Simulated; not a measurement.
RbAu

```cif
data_structure
_symmetry_space_group_name_H-M 'P 1'
_symmetry_Int_Tables_number 1
_cell_length_a 3.9024
_cell_length_b 3.9024
_cell_length_c 3.9024
_cell_angle_alpha 90.000
_cell_angle_beta 90.000
_cell_angle_gamma 90.000
_cell_volume 59.43
loop_
_atom_site_label
_atom_site_type_symbol
_atom_site_fract_x
_atom_site_fract_y
_atom_site_fract_z
_atom_site_occupancy
Rb1 Rb 0.50000 0.50000 0.50000 1
Au1 Au 0.00000 0.00000 0.00000 1
```

Space group Pm-3m.

All numbers below come from an electronic-structure code, DFT LDA, scalar-relativistic, plane waves, PAW.

**What can the converged valence pseudo-density and electron localisation function tell about the bonding?**

Rb–Au (3.38 Å): ρ at the midpoint is about 0.1 e/Å³; the ELF is about 0.10 at the midpoint: no localised pair shows between them.

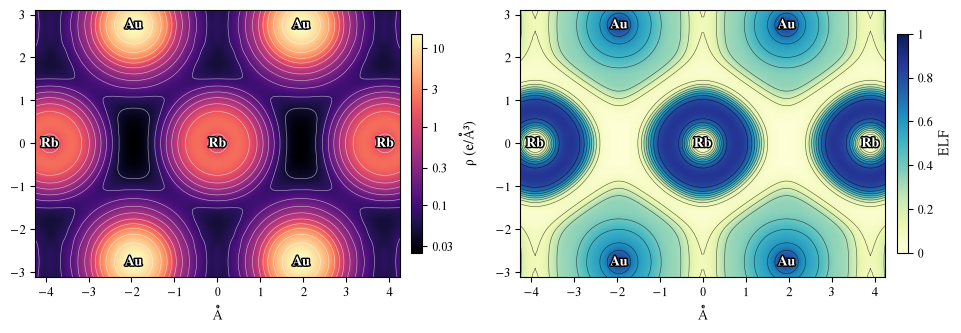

Computed valence pseudo-density and electron localisation function on the (011̄) plane of the conventional cell, in this order. 

Core electrons are frozen (PAW), and the valence fields are smoothed inside the atomic spheres.

Cost: a run of the LDA cell relaxation behind this (2 atoms in its input) took 27 s of wall time on one thread of Arm Neoverse V1, with a peak memory of 0.36 GiB. The host was shared, so the time is rough. The program was a development build.
